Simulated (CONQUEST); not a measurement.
# GaSb: 7 runs along one coordinate

System: GaSb (4 atoms in the cell).
Method: Kohn-Sham DFT of a periodic cell, PBE, PseudoDojo NC PBE, no spin polarisation (CONQUEST 1.3).

The 7 runs differ only in the geometry, by an even scaling of the cell at fixed fractional positions. The structure derives from an entry of the Crystallography Open Database.

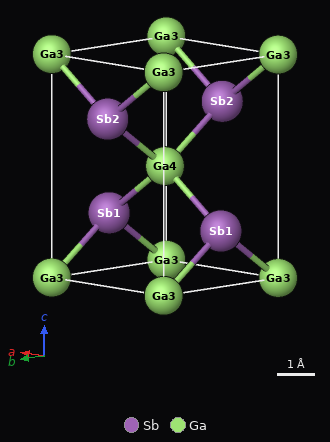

Figure 1. The structure of run 4 (ball-and-stick view of the cell of the calculation, seen at an oblique angle; atoms are numbered from 1 in the order of the input).

## Input of run 4
```
IO.Title GaSb
IO.Coordinates coords.dat
IO.FractionalAtomicCoords T
IO.Iprint 2
IO.Iprint_init 1
General.NumberOfSpecies 2
General.PseudopotentialType hamann
AtomMove.TypeOfRun static
AtomMove.FullStress T
Grid.PointsAlongX 48
Grid.PointsAlongY 48
Grid.PointsAlongZ 60
DM.SolutionMethod diagon
Diag.MPMesh T
Diag.GammaCentred T
Diag.MPMeshX 6
Diag.MPMeshY 6
Diag.MPMeshZ 5
Diag.kT 0.00183747
minE.SCTolerance 1e-6
SC.MaxIters 100
IO.AtomChargeOutput T
%block ChemicalSpeciesLabel
1 121.750 Sb
2 69.720 Ga
%endblock
```

Command:
```bash
Conquest
```

Lattice vectors (Å) and fractional positions of run 4:
```
   4.326079    0.000000    0.000000
   0.000000    4.326079    0.000000
   0.000000    0.000000    6.118000
Sb  0.000000  0.500000  0.250000
Sb  0.500000  0.000000  0.750000
Ga  0.000000  0.000000  0.000000
Ga  0.500000  0.500000  0.500000
```

Run 5 has the same physical settings and fractional positions; its lattice vectors (Å) are:
```
   4.354730    0.000000    0.000000
   0.000000    4.354730    0.000000
   0.000000    0.000000    6.158518
```

## Results, with one run withheld

```csv
run,volume per atom (Å³),"free energy per atom, from the lowest run given (meV)",pressure (GPa),gap on the mesh (eV)
1,26.907,60.65,6.73,0.46
2,27.480,38.93,5.34,0.30
3,28.052,22.91,3.69,0.14
4,28.625,11.85,2.60,0.00
5,29.197,?,?,?
6,29.770,0.15,0.53,0.00
7,30.342,0.00,−0.43,0.00
```

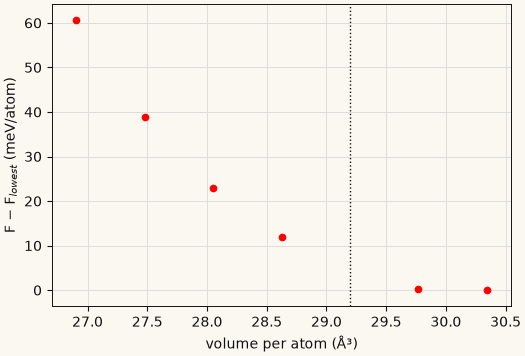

Figure 2. Free energy per atom of the runs given; the dotted line marks run 5.

Fit the runs given and predict run 5.

A cubic polynomial in V^(−2/3) (the Birch–Murnaghan form), fitted to the 6 runs given, misses them by at most 0.33 meV per atom. With x = V^(−2/3) − 0.10721 Å⁻², it reads F = 13.888 + 7182.3 x + 9.4147e+05 x² + 7.6923e+06 x³ (meV per atom). At run 5 it gives 4.18 meV per atom, and the run itself gives 4.15. The slope of the fit gives a pressure −dF/dV of 1.53 GPa there, and the run prints 1.65 GPa. The two needn't agree exactly: the fit is approximate, and the printed stress carries an error of its own. The fit has its minimum at 30.164 Å³ per atom, where V d²F/dV² gives 42.7 GPa: the bulk modulus at this level, since symmetry fixes the shape and the positions. The gap on the mesh lies between 0.00 eV (run 4) and 0.46 eV (run 1); run 5 has 0.00 eV. These are gaps of this functional on this mesh, which can miss the band edges; they aren't the measured gap.

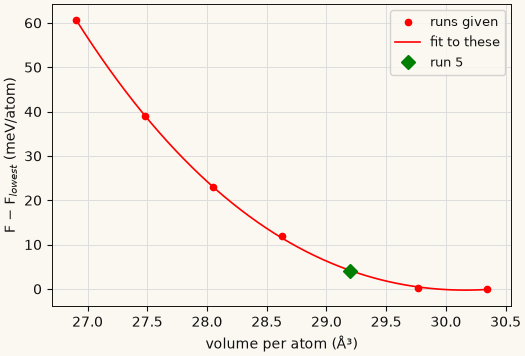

Figure 3. The fit and the withheld run.

## Some lines of the output (run 5)
```
[...]
      Using Fermi-Dirac smearing
          Free Energy (E-TS)               :      -334.805915476627263 Ha
          DFT Total Energy                 :      -334.801896240496603 Ha
          Free Energy (E-TS)               :      -334.803718611879845 Ha
          DFT Total Energy                 :      -334.803388720708483 Ha
          Free Energy (E-TS)               :      -334.803473613690983 Ha
          DFT Total Energy                 :      -334.803418941111261 Ha
          Free Energy (E-TS)               :      -334.803469603760504 Ha
          DFT Total Energy                 :      -334.803420251593934 Ha
          Free Energy (E-TS)               :      -334.803469008394529 Ha
          DFT Total Energy                 :      -334.803419976659029 Ha
      | Free Energy as E-TS      =      -334.803469008394529 Ha
      |* DFT total energy        =      -334.803419976659029 Ha
    force: Average pressure:      1.64626541 GPa
```

Notes: Points of doubt noted for this run: small atomic basis. With a small basis of atomic orbitals these values can differ much from converged plane-wave results.

Cost: 7 timed runs behind this (PBE equation of state) took 34 to 38 s of wall time each (median 36 s), on one thread of Intel Xeon Platinum 8375C (Ice Lake). The hosts were shared with other jobs, which can slow a run.
